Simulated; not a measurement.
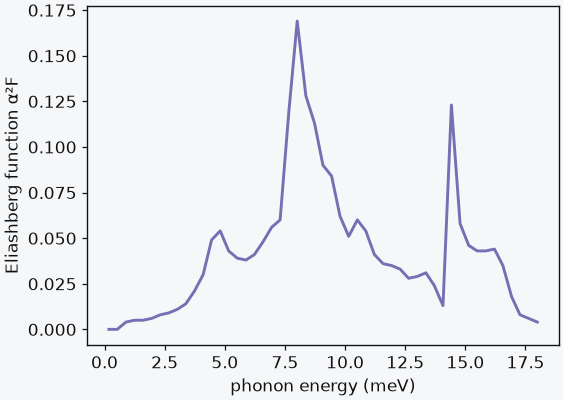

The picture above shows the Eliashberg function α²F against phonon energy for HgPt, space group P4/mmm (No. 123).

The given structure:
```xyz
2
Lattice="3.0245 0.0000 0.0000 0.0000 3.0245 0.0000 0.0000 0.0000 3.9489" Properties=species:S:1:pos:R:3 pbc="T T T"
Hg    0.0000    0.0000    0.0000
Pt    1.5123    1.5123    1.9745
```

Calculation: plane-wave density functional theory, PAW datasets, Methfessel-Paxton smearing 0.2 eV: Eliashberg function alpha2F from a displaced supercell, averaged over each step of the axis. Level: PBE, no spin polarisation.

```tsv
setting	value
PAW set	soft_2
wave cutoff	420 eV
k mesh	12×12×8
supercell	(2, 2, 2)
fine mesh	24×24×16
```

### Where are the peaks of the Eliashberg function, and where does it end?

The strongest peak lies near 8.0 meV, with others near 4.8, 10.5 and 14.4 meV; the spectrum ends near 18.2 meV.

Caveats: no spin-orbit coupling, which matters for these elements; not converged in the fine mesh; small supercell, couplings not converged in it.

Cost: a run of the PBE phonon calculation behind this took 92 s of wall time on 8 threads of Arm Neoverse V2, with a peak memory of 3.8 GiB. Command: `dft run input.yaml --threads 8 --pin off --max-ram 15360MiB --backend cpu --events-out ev --progress --plain --runs-dir out`. The host was shared, and the program was a development build.
